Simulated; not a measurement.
Geometry relaxation of WSi6 (part 1 of 3)

The run: geometry relaxation of WSi6 (slab, 7 atoms in the cell). Method and program: DFT PBEsol, scalar-relativistic, plane waves, PAW, spin-polarised.

The structure derives from a Materials Project entry. The input holds or restrains some coordinates. It belongs to a series of runs on one base structure; here: W over the place (0/6, 2/6) of the surface cell, its height relaxed. Figures and captions count atoms from 1; the log counts them from 0 in places.

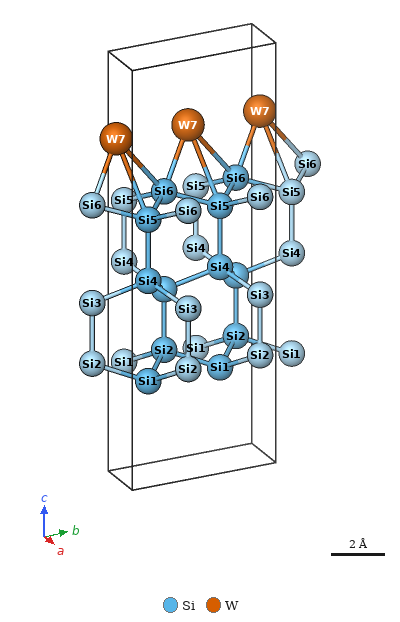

**Figure 1.** The input geometry (ball-and-stick view of the 1 × 2 repeat of the cell, with the vacuum cut short, seen slightly off an axis; neighbours outside the cell are drawn fainter; atoms are numbered from 1 in the order of the input). An atom can appear more than once, as a periodic image.

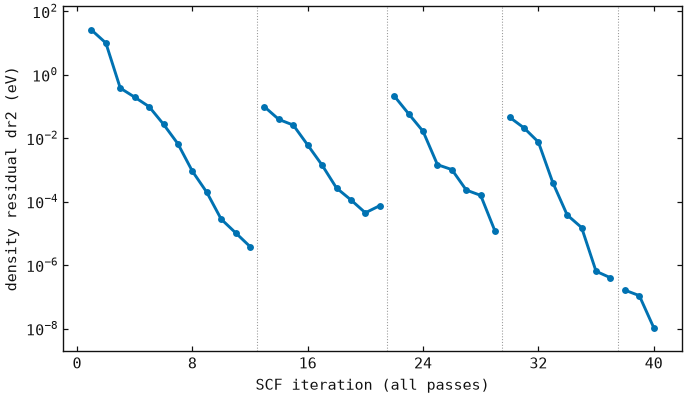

**Figure 2.** Convergence of the self-consistent field: density residual dr2 against the SCF iteration. The dotted lines part the SCF passes of the relaxation: geometry steps, rejected trials and re-solves on a re-selected basis. The 5 passes take 3 to 12 iterations each, 40 in all.

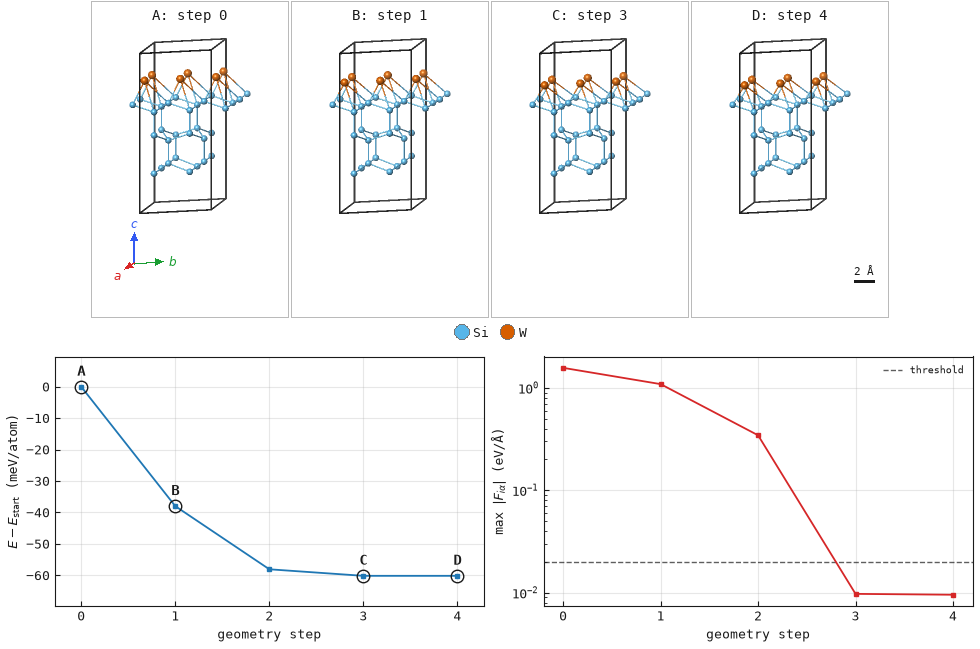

**Figure 3.** Frames of the restrained relaxation (ball-and-stick view of the 2 × 2 repeat of the cell, with the vacuum cut short, with bonded neighbours outside it, seen slightly off an axis) above the curves, on which the letters mark them (the first geometry is step 0 here and step 1 in the log).

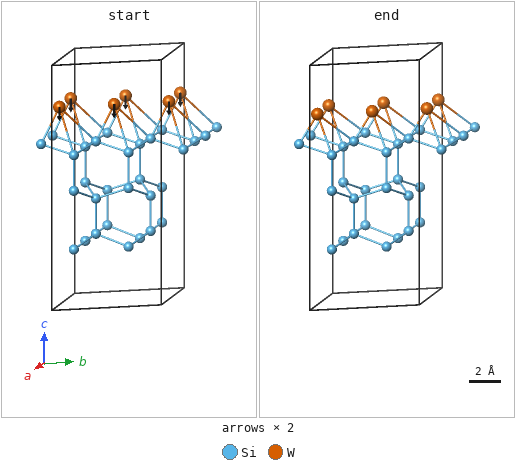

**Figure 4.** Before (left) and after (right) the restrained relaxation, at one scale (ball-and-stick view of the 2 × 2 repeat of the cell, with the vacuum cut short, with bonded neighbours outside it, seen slightly off an axis). The black arrows give the displacements, magnified 2 times. After 4 geometry steps the energy has fallen by 60.2 meV per atom. The largest force component left free by the constraints goes from 1.6 to 0.0095 eV/Å. The atom that moves furthest is W7 (0.47 Å). Si stays in place. The lattice vectors keep their values. Among the contacts that change: Si5–W7 3.343 → 2.914 Å, Si6–W7 2.735 → 2.329 Å. Among the angles that change: W7–Si6–W7 74.3° → 85.8°, Si6–W7–Si6 74.3° → 85.8°, Si5–W7–Si6 43.2° → 50.7°. (Atoms are counted from 1 in the order of the input.)

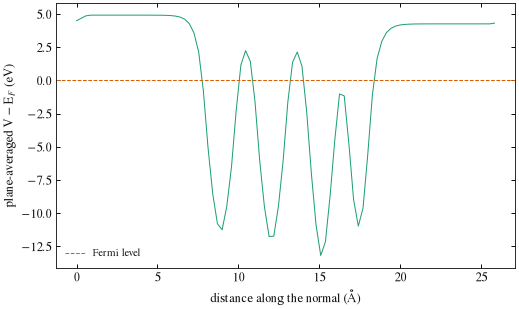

**Figure 5.** Plane average of the electrostatic potential energy of an electron across the cell, from the Fermi level. The vacuum level lies 4.26 eV above the Fermi level on the upper side and 4.92 eV on the lower.

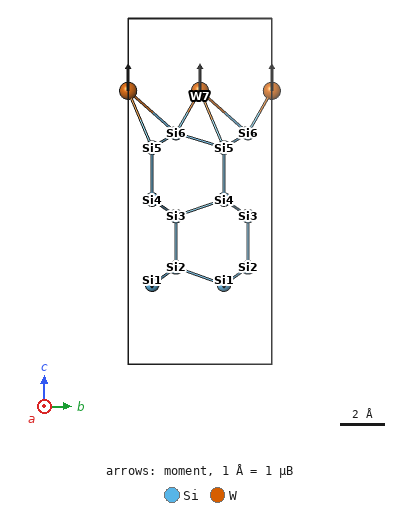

**Figure 6.** Magnetic moments of the sites as black arrows (ball-and-stick view of the 1 × 2 repeat of the cell, with the vacuum cut short, along the a axis; atoms are numbered from 1 in the order of the input); small moments hardly show. The run is collinear, so the axis drawn is arbitrary. Site moments: W7 (1.28 μB); Si1 (−0.19 μB); Si5 (0.05 μB). They are counted near the atoms and needn't add up to the moment of the cell.

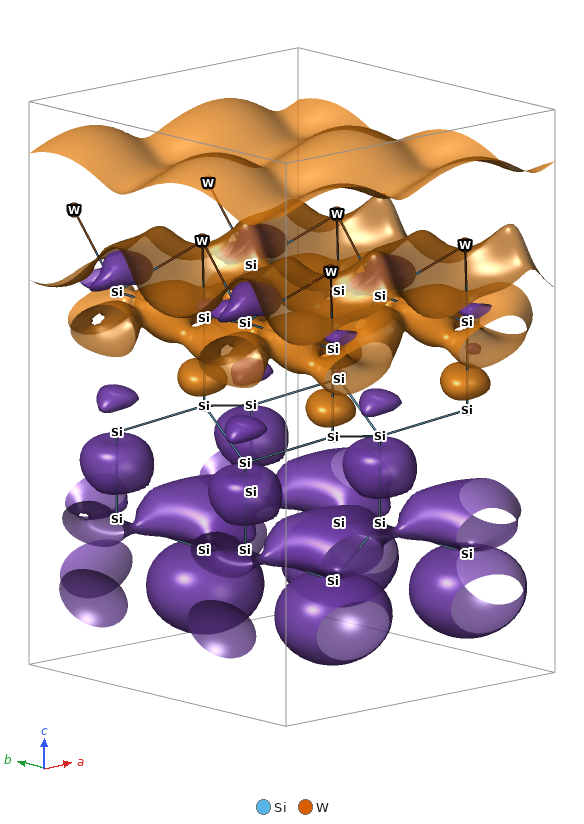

**Figure 7.** Isosurfaces of the spin density (up minus down) at +0.008 (orange) and −0.008 e/Å³ (purple), seen at an oblique angle. Sticks mark near contacts. The largest spin moments sit on W: +1.3 μB in one cell of 7 atoms: a single local moment. The cell of the calculation (7 atoms) carries 1.9 μB net. The plotted fields are those of the smooth pseudo-waves, so they aren't physical inside the PAW spheres.

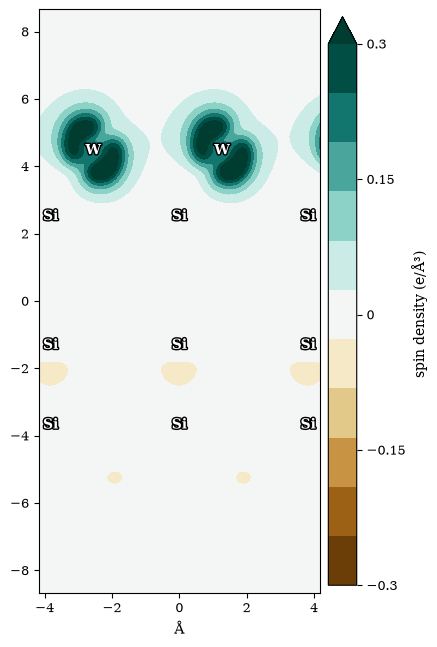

**Figure 8.** Magnetisation density (up minus down) on the (100) plane of the calculation cell, a cut from vacuum to vacuum. Atoms in the plane: Si and W. The largest spin moments sit on W: +1.3 μB in one cell of 7 atoms: a single local moment. The cell of the calculation (7 atoms) carries 1.9 μB net.

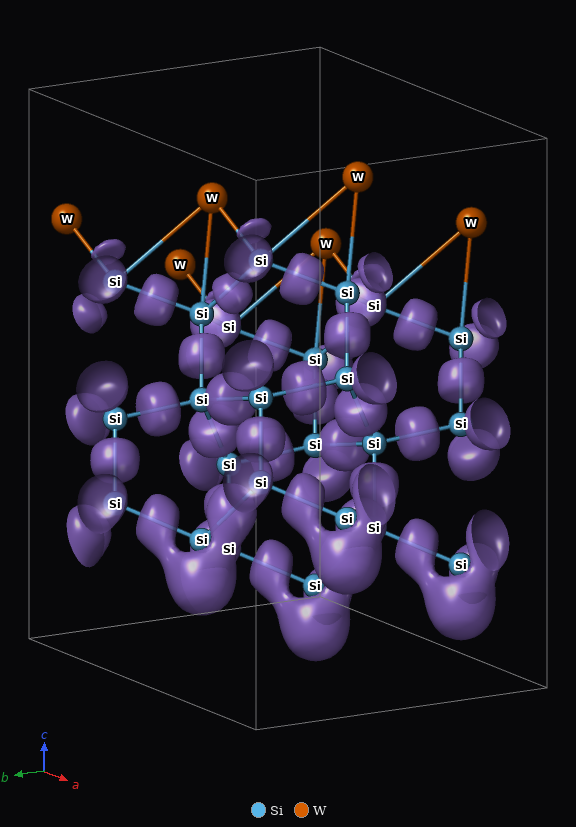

**Figure 9.** Isosurface of the ELF at 0.8 (purple), seen at an oblique angle. Only the valence region is drawn (cores and ρ < 0.01 e/Å³ removed). Sticks mark near contacts. Values along some short contacts: Si–W (2.33 Å): the ELF is about 0.60 at the midpoint.

The input and output of the run follow.

## The input
```yaml
crystal:
  lattice:
    - [3.8248883545, 0.0, 0.0]
    - [-1.9124441773, 3.3124504817, 0.0]
    - [0.0, 0.0, 26.1211317213]
  atoms:
    - { symbol: Si, position: [0.6666666667, 0.3333333333, 0.325407034] }
    - { symbol: Si, position: [0.3333333333, 0.6666666667, 0.3559122531] }
    - { symbol: Si, position: [0.3333333333, 0.6666666667, 0.44646421] }
    - { symbol: Si, position: [0.6666666667, 0.3333333333, 0.4756407863] }
    - { symbol: Si, position: [0.6666666667, 0.3333333333, 0.5672640819] }
    - { symbol: Si, position: [0.3333333333, 0.6666666667, 0.592936641] }
    - { symbol: W, position: [0.3333333333, 1.0, 0.6855819377], spin: 4.0 }
basis:
  ecutwfc: 420
kpoints:
  mp_grid: { grid: [9, 9, 1] }
hamiltonian:
  xc: pbesol
scf:
  occupations: { method: gaussian, width: 0.05 }
output:
  forces: true
  eigenvalues: true
  populations: true
  write_density: true
  write_potential: true
  elf: true
  volumetric_format: npy
magnetization:
  spin_polarized: true
relax:
  adjacent_minimum: "off"
  f_tol: 0.02
  max_steps: 25
  constraints: [{ sites: [0, 1, 2, 3, 4, 5] }, { site: 6, fix: xy }]
efield:
  axis: 3
  dipole_correction: true
  ramp_width: 0.04
```

Command:
```bash
dft run input.yaml --threads 1 --pin off --max-ram 2560MiB --backend cpu --events-out ev --progress --plain --runs-dir out
```

## The program's output
```
Engine: dft, aarch64-unknown-linux-gnu
Pseudopotentials: kind: paw
Pseudopotential: Si, paw, valence charge 4, recommended cutoff 420 eV (normal), Si.paw
Pseudopotential: W, paw, valence charge 14, recommended cutoff 420 eV (normal), W.paw
Functional definition: PBEsol
  exchange = pbesol_x
  correlation = pbesol_c
Crystal: 7 atoms, lattice volume = 330.948 Å³
Basis set: ecut = 420 eV, 6459 PW (Γ), exchange–correlation on 54×54×360 points (8 copies of the dense FFT grid, shifted against one another)
Bands: 28, of which v1, the nominal top of the filled ones, is band 19 counted from 1 (18 counted from 0)
Symmetry: 1 space group operations
k-points: 41 of 81 (time reversal used)
Non-local potential: Si, projectors of the file, l = 0: 2, l = 1: 2, l = 2: 2
Non-local potential: W, projectors of the file, l = 0: 3, l = 1: 2, l = 2: 2, l = 3: 1
PAW form: soft (Blöchl's): semilocal exchange-correlation on the pseudo side does not see the compensation charge
PAW frozen core: Si, regenerated for the run's functional, and the local potential with it (the file was generated under x = pbe(κ = 0.804, μ = 0.2195149727645171), c = pbe(β = 0.06672455060314922))
PAW frozen core: W, regenerated for the run's functional, and the local potential with it (the file was generated under x = pbe(κ = 0.804, μ = 0.2195149727645171), c = pbe(β = 0.06672455060314922))
PAW one-centre angular grid: Si, 110 points (default); XC on 64 Gauss nodes
PAW one-centre angular grid: W, 590 points (default); XC on 64 Gauss nodes
Initial density: superposition of atomic densities (neutral atoms: chi_scale 0, normalization atom)
Starting moments: Σ|m| = 4 μB on 1 of 7 sites
Initial wavefunctions: pseudopotential atomic-orbital guess
Functional: x = pbesol(κ = 0.804, μ = 0.12345679012345678), c = pbesol(β = 0.046)
```

Run time: the PBEsol relaxation behind this (7 atoms in its input) took 6.7 min of wall time on one thread of Arm Neoverse V2, with a peak memory of 0.96 GiB. The host was shared, so the time is rough. The program was a development build.
